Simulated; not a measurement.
## Electronic structure of Ta₄C₃ in real space

Input

```
crystal:
  lattice:
    - [4.445281, 0.0, 0.0]
    - [0.0, 4.445281, 0.0]
    - [0.0, 0.0, 4.445281]
  atoms:
    - { symbol: Ta, position: [0.0, 0.5, 0.5] }
    - { symbol: Ta, position: [0.5, 0.0, 0.5] }
    - { symbol: Ta, position: [0.5, 0.5, 0.0] }
    - { symbol: Ta, position: [0.0, 0.0, 0.0] }
    - { symbol: C, position: [0.5, 0.0, 0.0] }
    - { symbol: C, position: [0.0, 0.5, 0.0] }
    - { symbol: C, position: [0.0, 0.0, 0.5] }
basis:
  ecutwfc: 500
kpoints:
  mp_grid: { grid: [8, 8, 8] }
hamiltonian:
  xc: r2scan
scf:
  occupations: { method: gaussian, width: 0.1 }
output:
  forces: true
  stress: true
  eigenvalues: true
  write_density: true
  write_potential: true
  elf: true
  volumetric_format: npy
relax:
  adjacent_minimum: "off"
  f_tol: 0.005
  max_steps: 80
  cell: { stress_tol: 0.05 }
```

Run with:

```sh
dft run input.yaml --threads 2 --pin off --max-ram 5120MiB --backend cpu --events-out ev --progress --plain --runs-dir out
```

Below, planes, directions and counts refer to the conventional cell (a = 4.42 Å, b = 4.42 Å, c = 4.42 Å, α = 90.00°, β = 90.00°, γ = 90.00°).

The fields are those of the run's last geometry, not of the input's.

Space group Pm-3m; a structure from a database of computed crystals, not necessarily the ambient phase.

Theory: DFT r2SCAN, scalar-relativistic, plane waves, PAW.

In a PAW calculation such maps are meaningful between the atoms, not at the nuclei.

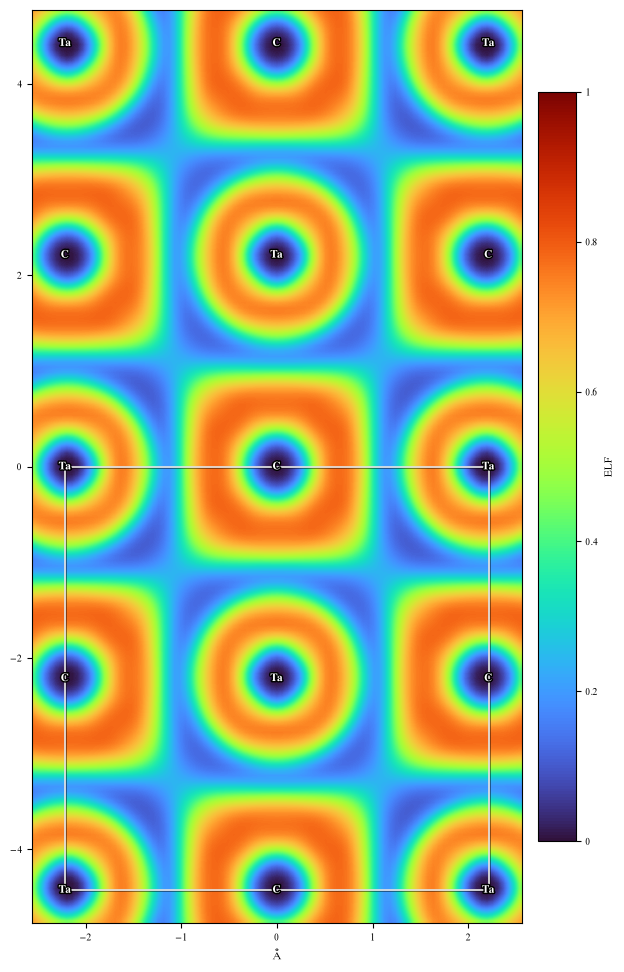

Figure 1. ELF on the (010) plane of the conventional cell.

Question: Read the bonding off the picture.

Answer: The section cuts through Ta and C sites. Ta–C (2.21 Å): the ELF peaks at about 0.80 in the valence shell of C, 0.7 Å from its nucleus, and is about 0.20 at the midpoint. The features right at Ta lie inside the PAW spheres, where the map follows smoothed inner orbitals and isn't to be read closely.

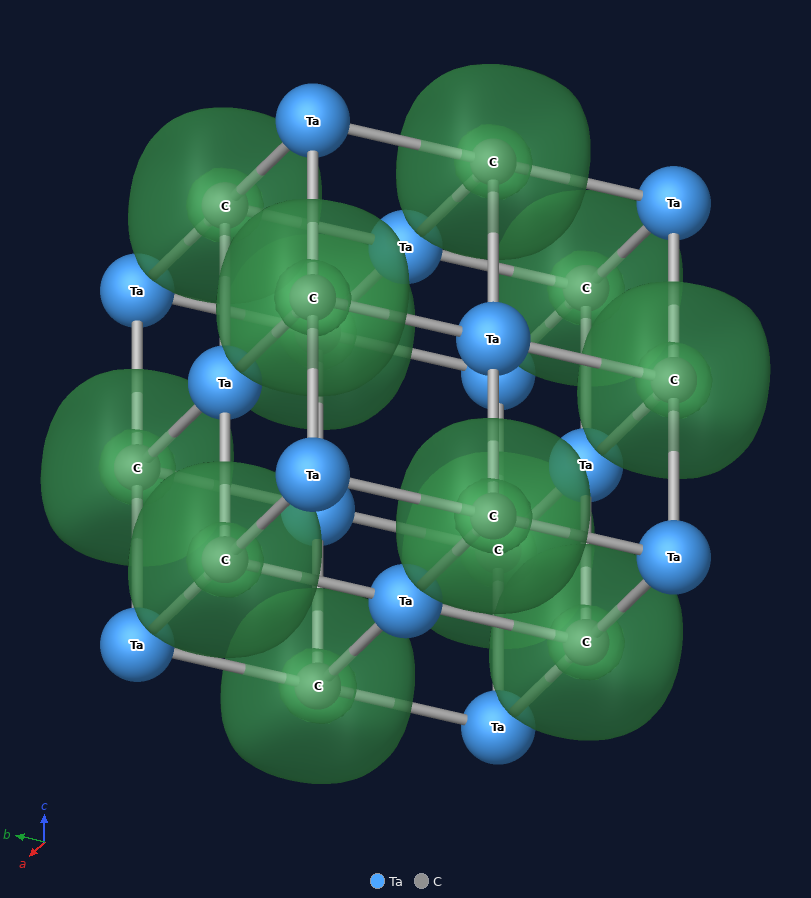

Figure 2. Isosurface of the electron localisation function at 0.55 (green), seen at an oblique angle. Core shells and regions of very low density are left out. Sticks mark near contacts.

Question: What do the ELF domains correspond to?

Answer: At this value the surface marks out three regions wrapped around C (the valence shell of each), counted in one cell of 7 atoms. Regions shared between cells count once.

Question: Does the calculation make it a metal, or give it a gap?

Answer: It has no gap at the Fermi level at this level of theory.

Timing: a run of the r2SCAN cell relaxation behind this (7 atoms in its input) needed 29 s on 2 threads of virtual AMD Turin (Zen 5), with a peak memory of 0.68 GiB. The host was shared, so the time is rough. The program was a development build.
